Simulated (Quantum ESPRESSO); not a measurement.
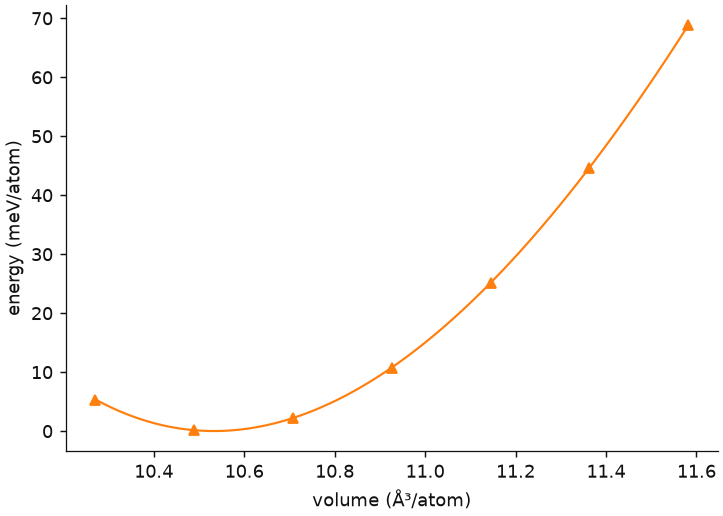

The figure shows the energy against volume for CoSi, space group P2_13 (No. 198).

Starting cell:
```yaml
crystal:
  lattice:
    - [4.43800, 0.00000, 0.00000]
    - [0.00000, 4.43800, 0.00000]
    - [0.00000, 0.00000, 4.43800]
  atoms:
    - { symbol: Co, position: [0.86000, 0.64000, 0.36000] }
    - { symbol: Co, position: [0.64000, 0.36000, 0.86000] }
    - { symbol: Co, position: [0.36000, 0.86000, 0.64000] }
    - { symbol: Co, position: [0.14000, 0.14000, 0.14000] }
    - { symbol: Si, position: [0.15700, 0.34300, 0.65700] }
    - { symbol: Si, position: [0.34300, 0.65700, 0.15700] }
    - { symbol: Si, position: [0.65700, 0.15700, 0.34300] }
    - { symbol: Si, position: [0.84300, 0.84300, 0.84300] }
```

Computed with Quantum ESPRESSO 7.5: plane-wave DFT, collinear spins; energies at scaled volumes of the given cell, shape and fractions fixed, counted from the fit's minimum, third-order Birch-Murnaghan fit. Level: SOGGA, collinear spin.

k mesh 3×3×3; occupations Fermi–Dirac; smearing width 0.05 eV; potentials PseudoDojo 0.4.1 SR PBE standard; wave cutoff 1306 eV; density cutoff 5225 eV.

From this curve and the settings, what does the calculation give for the pressure at the same points?

The pressure falls from 6.66 GPa at volume 10.27 Å³/atom to −19.31 GPa at 11.58 Å³/atom, and changes sign near 10.53 Å³/atom.

```tsv
volume (Å³/atom)	pressure (GPa)
10.27	6.66
10.49	1.01
10.71	-4.03
10.93	-8.53
11.14	-12.54
11.36	-16.11
11.58	-19.31
```

Note: coarse k mesh; potentials made for another functional; sogga exchange with the correlation of pbe; the atomic fractions, and in a volume scan the shape, are frozen while scaling, which makes layered, chain and framework solids too stiff.

Time and hardware: the SOGGA equation of state behind this (8 atoms in its input) took 15 min (wall time) on one thread of Arm Neoverse V1. The command was `OMP_NUM_THREADS=1 pw.x -in pw.in > pw.out`. The host was shared with other jobs, which can slow a run.
